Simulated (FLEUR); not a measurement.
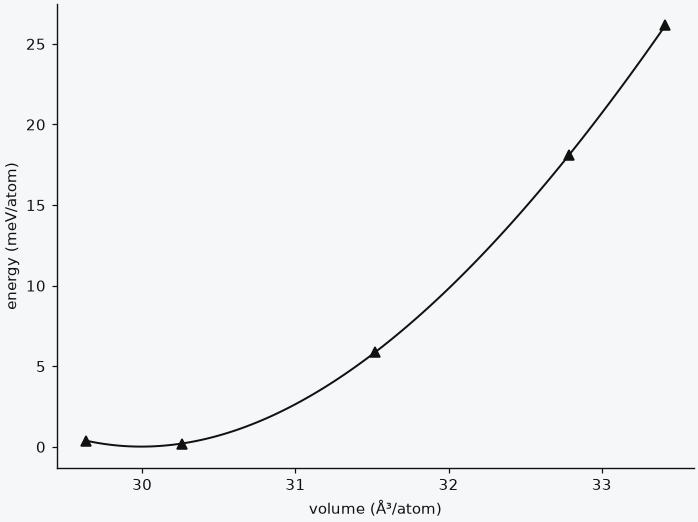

Plotted: energy against volume for TlBr, space group Pm-3m (No. 221).

The given structure:
```xyz
2
Lattice="3.9800 0.0000 0.0000 0.0000 3.9800 0.0000 0.0000 0.0000 3.9800" Properties=species:S:1:pos:R:3 pbc="T T T"
Tl    0.0000    0.0000    0.0000
Br    1.9900    1.9900    1.9900
```

Calculation (FLEUR MaX-R8.1 (later development tree)): all-electron LAPW DFT, no spin polarisation; energies at scaled volumes of the given cell, shape and fractions fixed, counted from the fit's minimum, third-order Birch-Murnaghan fit. Level: PBEsol.

- k mesh: 7×7×7
- occupations: Fermi–Dirac
- smearing width: 0.05 eV
- potentials: all electron
- program settings: basis FLAPW, kmax 4.1 1/bohr

This calculation gives: equilibrium volume 29.99 Å³/atom and bulk modulus 26.7 GPa.

Now the level changes from PBEsol to PBE. The second calculation uses k mesh 7×7×7. Predict the effect.

The equilibrium volume rises from 29.99 to 33.28 Å³/atom (+11 %) and the bulk modulus falls from 26.7 to 19.9 GPa (−25 %).

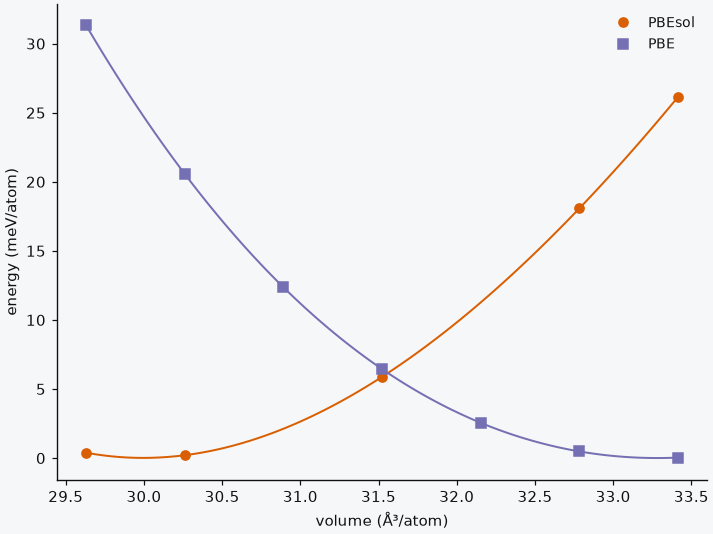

The two results together.

For PBEsol, limits of the calculation: spin-orbit coupling left out, heavy elements.

For PBE, limits of the calculation: the fit and the printed pressures may not fully agree, or the minimum may lie near the end of the range; spin-orbit coupling left out, heavy elements.

V0 and the bulk modulus come from third-order Birch–Murnaghan fits.
